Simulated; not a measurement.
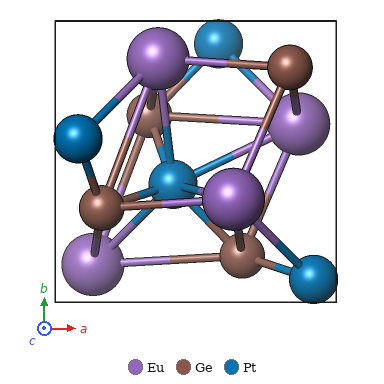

The crystal in a ball-and-stick representation, seen along the c axis. One conventional unit cell is framed, with atoms on its boundary repeated.

Size of the cell: a = 6.55 Å, b = 6.55 Å, c = 6.55 Å, α = 90.00°, β = 90.00°, γ = 90.00°.

Determine the stoichiometry.

Answer. EuGePt. The cell holds 4 Eu, 4 Ge, 4 Pt, counting shared atoms by their share.

Describe the coordination of Pt.

Answer. Four Eu and three Ge (about 3.3 Å to Eu, 2.4 Å to Ge).

How far does the bonding extend?

Answer. The bonds build a three-dimensional framework.

Its origin is a structure as deposited in the Crystallography Open Database. Earlier steps of the study may have refined or changed the cell and positions. It was set up as input for a calculation with the program.

The run behind this (12 atoms in its input) lasted 4.7 min of wall time on 2 threads of Intel Xeon Platinum 8175M (Skylake/Cascade Lake), with a peak memory of 1.2 GiB. The host was shared with other jobs. The program was a development build.
